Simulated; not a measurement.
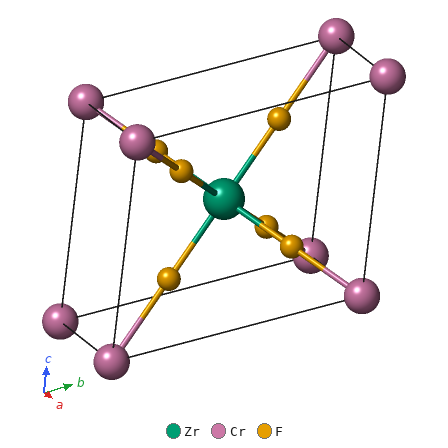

System: ZrCrF₆, space group Fm-3m (No. 225). The picture shows the cell.

Starting cell:
```yaml
crystal:
  lattice:
    - [0.00000, 4.15882, 4.15882]
    - [4.15882, 0.00000, 4.15882]
    - [4.15882, 4.15882, 0.00000]
  atoms:
    - { symbol: Zr, position: [0.50000, 0.50000, 0.50000] }
    - { symbol: Cr, position: [0.00000, 0.00000, 0.00000] }
    - { symbol: F, position: [0.74565, 0.25435, 0.74565] }
    - { symbol: F, position: [0.25435, 0.25435, 0.74565] }
    - { symbol: F, position: [0.25435, 0.74565, 0.25435] }
    - { symbol: F, position: [0.25435, 0.74565, 0.74565] }
    - { symbol: F, position: [0.74565, 0.25435, 0.25435] }
    - { symbol: F, position: [0.74565, 0.74565, 0.25435] }
```

Input of one of the runs behind the figure:
```
crystal:
  lattice:
    - [0.0, 4.158821, 4.158821]
    - [4.158821, 0.0, 4.158821]
    - [4.158821, 4.158821, 0.0]
  atoms:
    - { symbol: Zr, position: [0.5, 0.5, 0.5] }
    - { symbol: Cr, position: [0.0, 0.0, 0.0], spin: 3.0 }
    - { symbol: F, position: [0.745651, 0.254349, 0.745651] }
    - { symbol: F, position: [0.254349, 0.254349, 0.745651] }
    - { symbol: F, position: [0.254349, 0.745651, 0.254349] }
    - { symbol: F, position: [0.254349, 0.745651, 0.745651] }
    - { symbol: F, position: [0.745651, 0.254349, 0.254349] }
    - { symbol: F, position: [0.745651, 0.745651, 0.254349] }
basis:
  ecutwfc: 420
kpoints:
  mp_grid: { grid: [8, 8, 8] }
hamiltonian:
  xc: pbe
scf:
  occupations: { method: gaussian, width: 0.1 }
  lower_state_search: "off"
output:
  forces: true
  stress: true
  eigenvalues: true
  populations: true
magnetization:
  spin_polarized: true
relax:
  adjacent_minimum: "off"
  f_tol: 0.01
  max_steps: 60
  cell: { stress_tol: 0.05 }
```

Run as:
```bash
dft run input.yaml --threads 2 --pin off --max-ram 5120MiB --backend cpu --events-out ev --progress --plain --runs-dir out
```

How it was computed, with an electronic-structure code: several magnetic starts of one crystal ranked with cell and atoms relaxed in each order, signs over the magnetic atoms (u up, d down); plane-wave DFT of a periodic cell. Level: PBE.

| setting | value |
| --- | --- |
| cell charge | 0 e |
| exact exchange fraction | 0 |
| potentials | PAW default |
| wave cutoff | 420 eV |
| k mesh | 8x8x8 |
| k shift | none |
| occupation rule | Gaussian |
| occupation width | 0.1 eV |

Describe the result: the energy above the lowest of each magnetic start. The cases: non-magnetic; ferromagnetic.

Among these starts the lowest is ferromagnetic; non-magnetic is 231 meV/atom higher. The largest site moment, in μB, is 0.000 for non-magnetic and 3.209 for ferromagnetic. The final order is non-magnetic for non-magnetic and ferromagnetic for ferromagnetic.

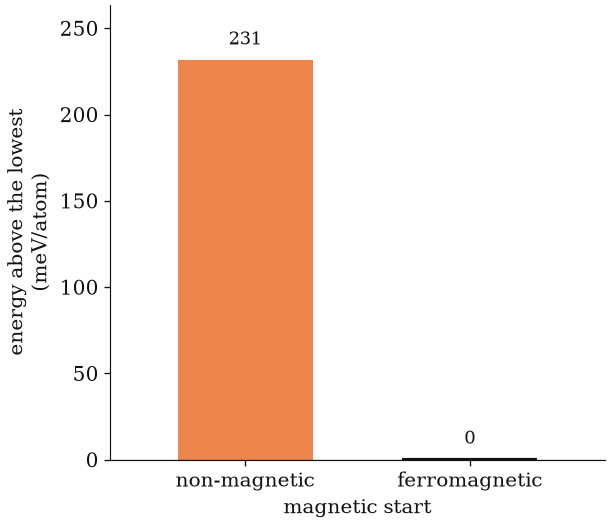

Run times: of two timed runs behind this (PBE cell relaxation; inputs of 8 atoms), the shorter needed 46 s of wall time and the longer 82 s, on 2 threads of Arm Neoverse V1. The hosts were shared, so the times are rough. The program was a development build.
